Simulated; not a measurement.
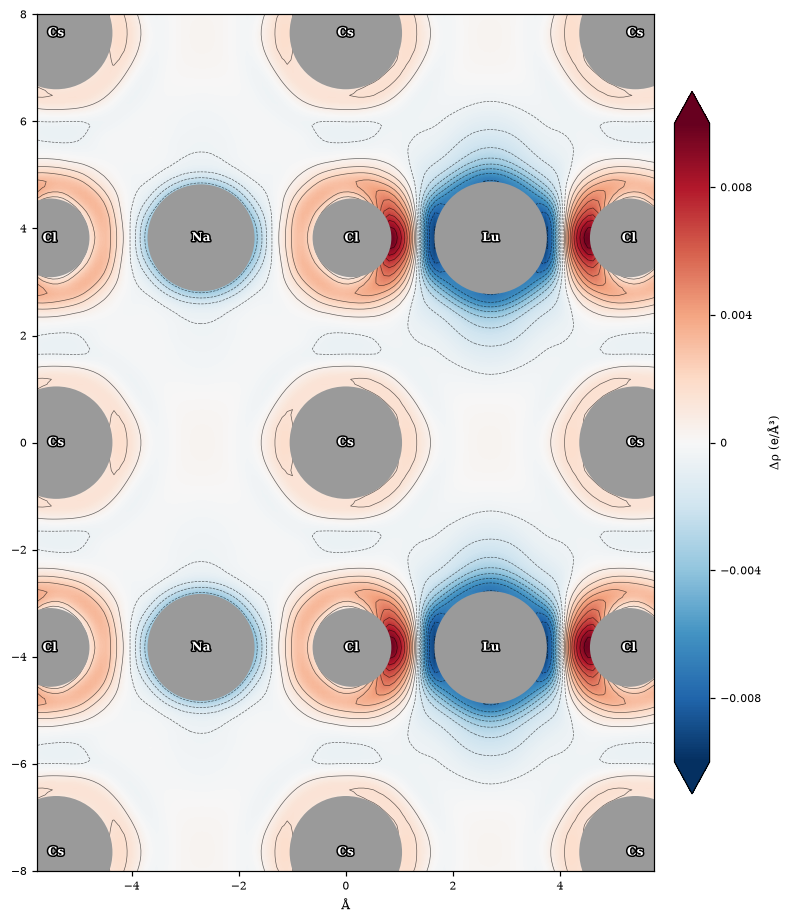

Cs2NaLuCl6: difference of two self-consistent densities at the same geometry, ρ(r2SCAN) − ρ(PBE), on the (101) plane of the conventional cell. Grey discs cover the cores, where the PAW densities can't be compared. Cores are masked to 1.0 Å (Cs), 1.0 Å (Na), 1.0 Å (Lu) and 0.7 Å (Cl).

Space group Fm-3m. The cell comes from a database of computed structures, not from a measurement.

Both runs: unnamed code, scalar-relativistic, plane waves and PAW, same cutoff, k-points and PAW files (made with PBE).

### How does the change of level move the electrons?

Against PBE, and outside the masked cores, the largest gain lies at the edge of the masked core of Cl, and the largest loss lies at the edge of the masked core of Lu.
Bader charges are Cs +0.88, Na +0.88, Lu +2.07 and Cl −0.79 e with PBE and Cs +0.89, Na +0.89, Lu +2.14 and Cl −0.80 e with r2SCAN.
At this volume the pressure is 0 GPa with PBE and −1 GPa with r2SCAN.
The gap on the mesh is 5.34 eV with PBE and 6.03 eV with r2SCAN.

Time and hardware: of two timed runs behind this (inputs of 10 atoms), the shorter took 60 s of wall time and the longer 68 s, on 2 threads of Arm Neoverse N1. The hosts were shared with other jobs. The program was a development build.
